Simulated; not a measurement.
## Single-point calculation, with input and output: CaSnO$_{3}$

The run: single-point calculation of CaSnO$_{3}$ (R-3, 10 atoms in the cell). Method and program: DFT PBE, scalar-relativistic, plane waves, PAW, no spin polarisation.

The structure derives from an entry of the Crystallography Open Database. Figures and captions count atoms from 1; the log counts them from 0 in places.

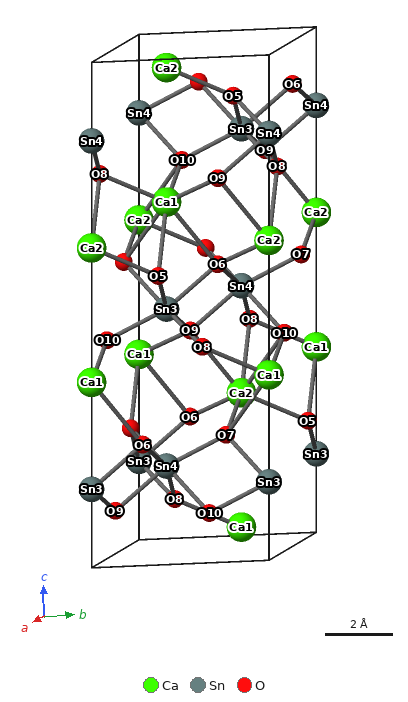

*The structure (ball-and-stick view of the cell 3 times as large as that of the calculation, set on its symmetry axes, seen slightly off an axis; atoms are numbered from 1 in the order of the input).*

Input
```yaml
crystal:
  lattice:
    - [-2.7435189152, 4.7519141527, 0.0]
    - [-5.4870378304, 0.0, 0.0]
    - [-2.7435189152, 1.5839713842, 5.0955018022]
  atoms:
    - { symbol: Ca, position: [0.367, 0.367, 0.899] }
    - { symbol: Ca, position: [0.633, 0.633, 0.101] }
    - { symbol: Sn, position: [0.1553, 0.1553, 0.5341] }
    - { symbol: Sn, position: [0.8447, 0.8447, 0.4659] }
    - { symbol: O, position: [0.553, 0.2, 0.287] }
    - { symbol: O, position: [0.2, 0.96, 0.287] }
    - { symbol: O, position: [0.96, 0.553, 0.287] }
    - { symbol: O, position: [0.447, 0.8, 0.713] }
    - { symbol: O, position: [0.8, 0.04, 0.713] }
    - { symbol: O, position: [0.04, 0.447, 0.713] }
basis:
  ecutwfc: 420
  fft_grid_basis: typed
kpoints:
  mp_grid: { grid: [9, 9, 8] }
hamiltonian:
  xc: pbe
  pseudopotentials: { kind: paw }
scf:
  occupations: { method: gaussian, width: 0.05 }
output:
  forces: true
  stress: true
  eigenvalues: true
  bader: true
  write_density: true
  volumetric_format: npy
  elf: true
```

Launch command:
```bash
dft run input.yaml --threads 1 --pin off --max-ram 3072MiB --backend cpu --events-out ev --progress --plain --runs-dir out
```

The program's output
```
Warning: crystal.symmetry: narrowed to the stabiliser of the k-point mesh — unitary ops 6 → 2; excluded 4 operations that carry a point of the 9×9×8 mesh (shift [0, 0, 0]) off the mesh (the run samples exactly the mesh kpoints.mp_grid names, as under crystal.symmetry.detect: false, and its converged state has the mesh's symmetry, not the crystal's; ε∞, the Born charges and the force constants of a linear response (`dielectric:` by the response, `phonons.method: dfpt`) are averaged over those of the crystal's operations that the state keeps within a tolerance, where `mesh_tensors`, `unaveraged_element` or `gamma_mean_max_change_ev_ang2` stands beside them; a row that `dielectric.field_direction` solves alone is averaged likewise, with nothing beside; a Γ-centred mesh of equal divisions is mapped onto itself by every operation and keeps the whole group, as does a half-shifted one under kpoints.further_shifts: images)
Engine: dft, aarch64-unknown-linux-gnu
Pseudopotentials: kind: paw
Pseudopotential: Ca, paw, valence charge 10, recommended cutoff 420 eV (normal), Ca.paw
Pseudopotential: Sn, paw, valence charge 14, recommended cutoff 420 eV (normal), Sn.paw
Pseudopotential: O, paw, valence charge 6, recommended cutoff 420 eV (normal), O.paw
Functional definition: PBE
  parameter kappa = 0.804
  parameter beta = 0.06672455060314922
  exchange = pbe_x(kappa = kappa, mu = beta*pi^2/3)
  correlation = pbe_c(beta = beta)
Crystal: 10 atoms, lattice volume = 132.860 Å³
Basis set: ecut = 420 eV, 2579 PW (Γ), exchange–correlation on 80×80×90 points (8 copies of the dense FFT grid, shifted against one another)
Bands: 52, of which v1, the nominal top of the filled ones, is band 42 counted from 1 (41 counted from 0)
Symmetry: 2 space group operations
k-points: 325 of 648
Non-local potential: Ca, projectors of the file, l = 0: 3, l = 1: 2, l = 2: 2
Non-local potential: Sn, projectors of the file, l = 0: 2, l = 1: 2, l = 2: 2, l = 3: 2
Non-local potential: O, projectors of the file, l = 0: 2, l = 1: 2, l = 2: 1
PAW form: soft (Blöchl's): semilocal exchange-correlation on the pseudo side does not see the compensation charge
PAW one-centre angular grid: Ca, 110 points (default); XC on 64 Gauss nodes
PAW one-centre angular grid: Sn, 590 points (default); XC on 64 Gauss nodes
PAW one-centre angular grid: O, 110 points (default); XC on 64 Gauss nodes
Initial density: superposition of atomic densities (neutral atoms: chi_scale 0, normalization atom), corrected by the library's trained network
Initial wavefunctions: pseudopotential atomic-orbital guess
Functional: x = pbe(κ = 0.804, μ = 0.2195149727645171), c = pbe(β = 0.06672455060314922)
SCF iter   1: F=—  HF=-19093.712166 eV  |F-HF|=—  |Δ(HF+E_count)|=         —  Δρ=1.31e-3  dr2=1.40e-3  ethr=1.77e-3  ⟨swp⟩=9.1  Hψ=82801  notcnv=0  defer=157
preconditioner: auto → Resta (q_TF=auto, 2.528 Å⁻¹)  ε∞=3.6  [insulator: Δε(μ)=3.416 eV  Ē_g=18.015 eV  σ=0.050 eV  W_gap=1.00  n_scr=34 (ndim 8)  ℏωp=28.8 eV  f_vac=0.048  D(μ)=0.00/eV (n_scr^D=0)  ε∞_Penn≈3.6]
SCF iter   2: F=—  HF=-19093.715519 eV  |F-HF|=—  |Δ(HF+E_count)|=   3.35e-3  Δρ=5.96e-4  dr2=1.66e-4  ethr=1.67e-6  ⟨swp⟩=3.0  Hψ=36440  notcnv=0  defer=412
SCF iter   3: F=—  HF=-19093.715943 eV  |F-HF|=—  |Δ(HF+E_count)|=   4.23e-4  Δρ=2.97e-4  dr2=4.63e-5  ethr=1.98e-7  ⟨swp⟩=3.0  Hψ=31776  notcnv=0  defer=412
SCF iter   4: F=—  HF=-19093.716265 eV  |F-HF|=—  |Δ(HF+E_count)|=   3.22e-4  Δρ=3.98e-5  dr2=2.33e-6  ethr=5.52e-8  ⟨swp⟩=2.1  Hψ=25480  notcnv=0  defer=412
SCF iter   5: F=—  HF=-19093.716268 eV  |F-HF|=—  |Δ(HF+E_count)|=   2.82e-6  Δρ=1.71e-5  dr2=3.60e-7  ethr=2.78e-9  ⟨swp⟩=2.1  Hψ=26673  notcnv=0  defer=412
SCF iter   6: F=-19093.716268 eV  HF=-19093.716268 eV  |F-HF|=3.63e-8  |Δ(HF+E_count)|=   4.06e-7  Δρ=6.14e-6  dr2=6.33e-8  ethr=1.19e-10  ⟨swp⟩=11.9  Hψ=85543  notcnv=0
SCF 1 converged in 6 iterations: F = -19093.716268 eV  dr2 = 6.33e-8
  greatest PAW one-centre occupation: 0.996 electrons in one spin orbital (limit 2), on the Sn atom at site 3 (counted from 0), in its partial waves of l = 2
```

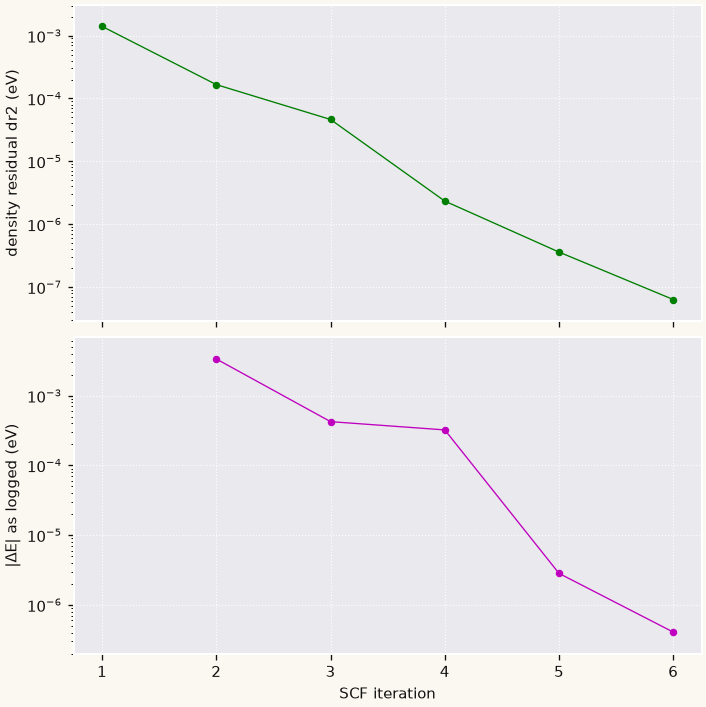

*Convergence of the self-consistent field: density residual dr2 and size of the energy change against the SCF iteration.*

The residual falls at every step.

```
SCF converged after 6 iterations
Free energy (F): -19093.716268 eV
Harris-Foulkes:  -19093.716268 eV  (|F-HF|=3.63e-8)
Internal energy: -19093.716268 eV  (E = F + TS)
E sigma→0 (E₀):  -19093.716268 eV
Fermi energy:    9.484430 eV
--- Per-component energies (eV) ---
  E_band       = -368.073214
  E_kinetic    = 2001.723929
  E_local      = -5362.977109  (includes V_loc(G=0)·N_el)
  E_nonlocal   = 358.000932
  E_hartree    = 2415.039942
  E_xc         = -1483.291091
  E_vxc        = -1102.937466  (∫ρ·V_xc dr)
  E_paw        = -10963.105178  (= ΣΔE_a)
  E_vpaw       = -1091.982134  (= ΣTr[D̂ρ^β])
  E_aug_tail   = 0.014651  (compensation charges beyond the density's cutoff)
  E_ewald      = -6059.122345
  E_smearing   = -0.000000  (= −TS)
  E_closure    = -0.000000  (closes the sum)
  Σ components = -19093.716268   (vs F -19093.716268, Δ=0.00e0)
--- Forces (eV/Å), atoms counted from 1 ---
  atom   1  Ca    -0.00000656     0.00000278     0.18842999
  atom   2  Ca     0.00000656    -0.00000278    -0.18842999
  atom   3  Sn     0.00001308    -0.00001264     0.11354011
  atom   4  Sn    -0.00001308     0.00001264    -0.11354011
  atom   5  O     -0.81397377    -0.26912050    -1.78333444
  atom   6  O      0.17392022     0.83947873    -1.78333418
  atom   7  O      0.64005097    -0.57036177    -1.78333768
  atom   8  O      0.81397377     0.26912050     1.78333444
  atom   9  O     -0.17392022    -0.83947873     1.78333418
  atom  10  O     -0.64005097     0.57036177     1.78333768
  max |Σ_I F_I| component: 2.22e-16 eV/Å
--- Stress (GPa, compression-positive) ---
       10.516498       0.000059       0.000017
        0.000059      10.516576      -0.000010
        0.000017      -0.000010      11.726084
  P = ⅓ Tr σ = 10.9197 GPa (109.197 kbar)
--- Band table (eV; the first three rows and the last of 325) ---
  k-point 0: bands = ["-29.9284", "-29.8689", "-12.0712", "-12.0712", "-11.8491", "-11.8491", "-11.4057", "-11.3927", "-11.2431", "-11.2431", "-11.1792", "-11.1792", "-11.1161", "-11.1161", "-11.0211", "-10.9618", "-10.8924", "-10.8924", "-9.9375", "-7.9788", "-7.8331", "-7.8331", "-6.8380", "-6.8380", "1.0367", "3.0945", "3.9739", "4.4608", "4.4608", "4.6291", "4.6291", "6.5627", "6.8667", "7.0530", "7.0530", "7.1206", "7.1206", "7.3887", "7.3887", "7.4188", "7.4467", "7.4467", "11.1877", "14.3971", "14.6063", "14.6063", "14.7655", "15.1340", "15.1340", "16.0349", "16.5654", "16.5654"]
  k-point 1: bands = ["-29.9281", "-29.8691", "-12.0764", "-12.0764", "-11.8415", "-11.8415", "-11.4282", "-11.3688", "-11.2414", "-11.2414", "-11.1823", "-11.1823", "-11.1128", "-11.1128", "-11.0631", "-10.9582", "-10.8965", "-10.8965", "-9.8610", "-8.0260", "-7.8480", "-7.8480", "-6.8206", "-6.8206", "1.0256", "3.1612", "3.9975", "4.4414", "4.4414", "4.6585", "4.6585", "6.5129", "6.9029", "6.9943", "6.9943", "7.1054", "7.1054", "7.2576", "7.3886", "7.3886", "7.4961", "7.4961", "11.3792", "14.3476", "14.6164", "14.6164", "14.8342", "15.1285", "15.1285", "15.8853", "16.4380", "16.5040"]
  k-point 2: bands = ["-29.9276", "-29.8696", "-12.0876", "-12.0876", "-11.8241", "-11.8241", "-11.4514", "-11.3414", "-11.2367", "-11.2367", "-11.1895", "-11.1895", "-11.1473", "-11.1052", "-11.1052", "-10.9538", "-10.9070", "-10.9070", "-9.6773", "-8.1522", "-7.8819", "-7.8819", "-6.7806", "-6.7806", "1.0003", "3.3349", "4.0523", "4.3999", "4.3999", "4.7282", "4.7282", "6.4271", "6.8797", "6.8917", "6.8917", "6.9704", "7.0391", "7.0391", "7.4397", "7.4397", "7.5529", "7.5529", "11.8367", "14.3153", "14.6557", "14.6557", "14.8734", "15.1000", "15.1000", "15.5846", "16.1726", "16.3908"]
  k-point 324: bands = ["-29.9077", "-29.8894", "-12.2891", "-12.1412", "-11.7849", "-11.5968", "-11.3757", "-11.3631", "-11.2887", "-11.2856", "-11.2365", "-11.1649", "-11.1311", "-11.1052", "-11.0417", "-10.9406", "-10.9235", "-10.9031", "-8.9382", "-8.8715", "-8.3740", "-7.6025", "-6.9751", "-6.5509", "1.9146", "2.7083", "3.7840", "4.2821", "4.6890", "5.0615", "5.2326", "5.7760", "6.2345", "6.6456", "6.7463", "6.9593", "7.1719", "7.3147", "7.3626", "7.4730", "7.5636", "7.7042", "13.4704", "13.9474", "14.3135", "14.4683", "14.5617", "15.0170", "15.3835", "15.6988", "15.9429", "16.1017"]
--- Bader charges: 10 sites ---
  site symbol  charge [e]  shift [e]
     0     Ca      1.5624     0.0006
     1     Ca      1.5624     0.0006
     2     Sn      2.4600     0.0177
     3     Sn      2.4601     0.0177
     4      O     -1.3408     0.0057
     5      O     -1.3408     0.0057
     6      O     -1.3408     0.0057
     7      O     -1.3408     0.0057
     8      O     -1.3408     0.0057
     9      O     -1.3408     0.0057
  estimated error of the sums over rays = 4.1e-4 e
```

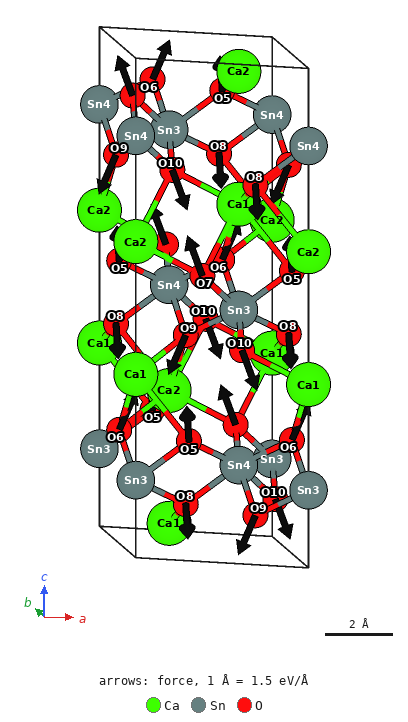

*Forces on the atoms as black arrows (ball-and-stick view of the cell 3 times as large as that of the calculation, set on its symmetry axes, seen slightly off an axis; atoms are numbered from 1 in the order of the input); the smallest are left out.*

The largest act on all 6 O atoms (1.98 eV/Å). The geometry is not a stationary point of this energy.

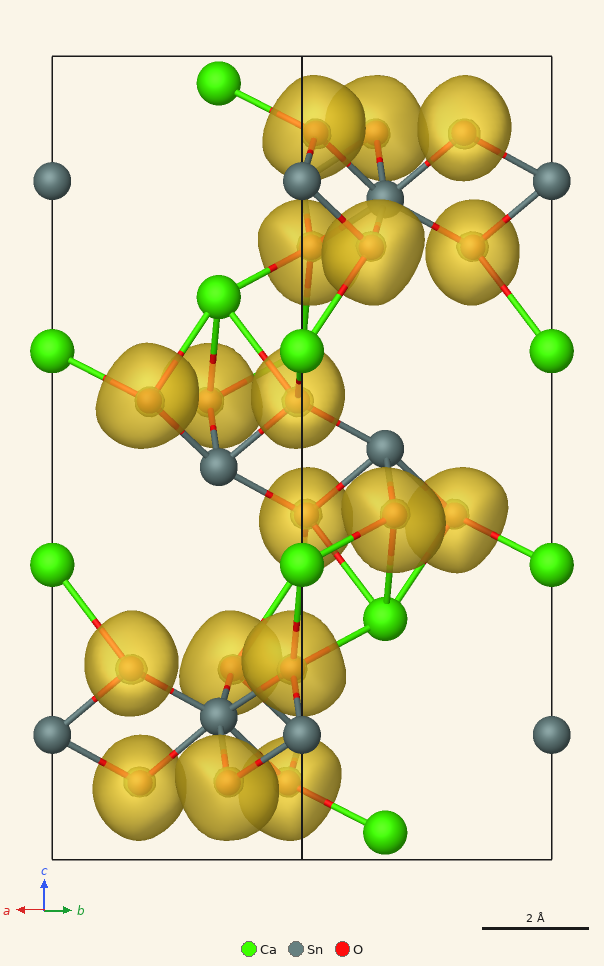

*Isosurface of the ELF at 0.6 (yellow), seen along [110]. Core shells and regions of very low density are left out. Sticks mark near contacts. The outline is the cell set on symmetry axes.*

Profiles from the grid: Sn–O (2.01 Å): the ELF is about 0.25 at the midpoint. Core electrons are frozen (PAW), so the fields are smoothed inside the atomic spheres.

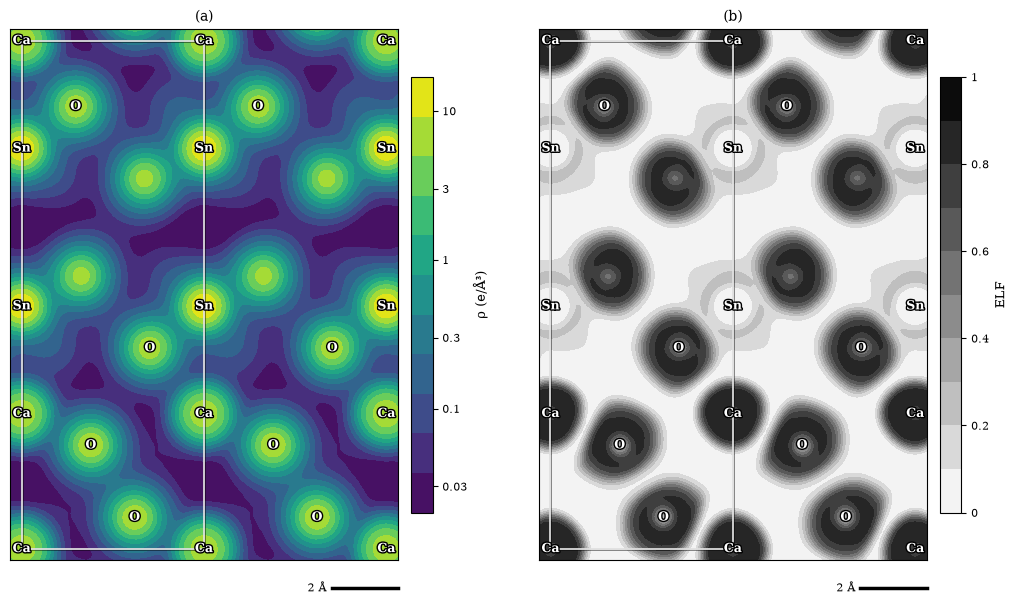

*(a) valence electron density; (b) electron localisation function on the (100) plane of the conventional cell.*

The section cuts through Ca, Sn and O sites. Sn–O (2.07 Å): ρ at the midpoint is about 0.66 e/Å³; the ELF is about 0.25 at the midpoint. Ca–O (2.57 Å): the density is about 0.17 e/Å³ at the midpoint; the ELF is about 0.05 at the midpoint, which marks ionic bonding with no shared pair. Away from the nuclei the density in this plane falls to 0.01 e/Å³ at its lowest. The strong features right at Ca lie inside the PAW spheres (semicore, d or f shells) and say nothing about bonding.

Summary

| quantity | value |
| --- | --- |
| outcome | converged |
| space group (tolerance 0.01 Å) | R-3 (148) |
| electrons treated | 84 |
| free energy | −19093.7163 eV |
| Fermi energy | 9.484 eV |
| gap on the k-point mesh | 3.41 eV |
| pressure | 10.92 GPa |
| largest force (length of the vector) | 1.979 eV/Å |
| hardware | 1 thread of Arm Neoverse V1, 24 GiB of memory available, shared host |
| wall time | 3.9 min |
| peak memory | 1.4 GiB |

Notes

The program warns: the k-point mesh lowers the symmetry that the run can use. The cell is under a pressure of 10.9 GPa at this level, so it is not at its equilibrium volume.
